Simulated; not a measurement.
Read the following structure.

```
CELL_PARAMETERS angstrom
4.05274 0.00000 0.00000
0.00000 4.05274 0.00000
0.00000 0.00000 15.43918
ATOMIC_POSITIONS crystal
Y 0.00000 0.00000 0.32667
Y 0.50000 0.50000 0.17333
Ti 0.00000 0.50000 0.00000
Ti 0.50000 0.00000 0.00000
Ge 0.00000 0.00000 0.12225
Ge 0.50000 0.50000 0.37775
Y 0.50000 0.50000 0.82667
Y 0.00000 0.00000 0.67333
Ti 0.50000 0.00000 0.50000
Ti 0.00000 0.50000 0.50000
Ge 0.50000 0.50000 0.62225
Ge 0.00000 0.00000 0.87775
```

Say what kind of structure these coordinates give.

The structure is one of YTiGe. It takes space group I4/mmm (No. 139) on a body-centred tetragonal lattice. The cell has 12 atoms, namely 4 Y, 4 Ti, 4 Ge. Y bonds to five Ge at 2.97 to 3.16 Å. Around each Ti lie four Ti and four Ge in a distorted cubic arrangement (2.87 Å to Ti, 2.77 Å to Ge). The Ge atoms are each bonded to five Y and four Ti (2.97 to 3.16 Å to Y, 2.77 Å to Ti). The bonds build a three-dimensional framework.

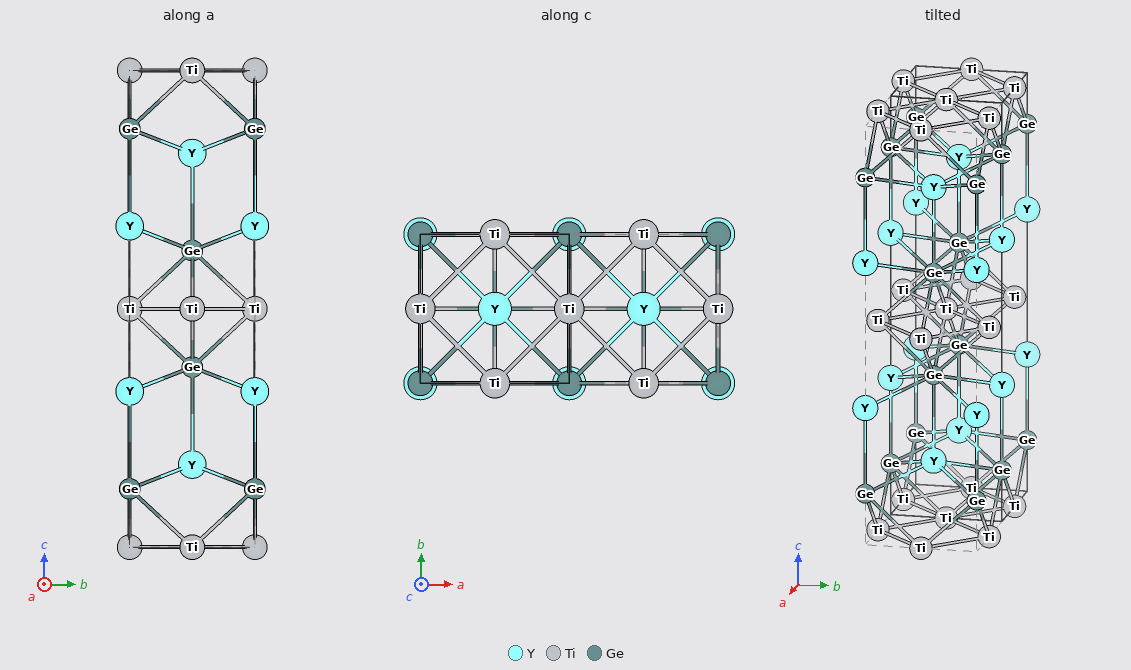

The figure gives a ball-and-stick picture of the atoms, viewed along the a axis, along the c axis and slightly off an axis. A 2×1×1 array of cells is drawn; the conventional unit cell has the solid edges.

It goes back to a structure as deposited in the Crystallography Open Database. Earlier steps of the study may have refined or changed the cell and positions. It was the input of a calculation with the program.

Cost: the r2SCAN single point behind this (6 atoms in its input) took 5.4 min of wall time on one thread (processor not recorded). The program was a development build.
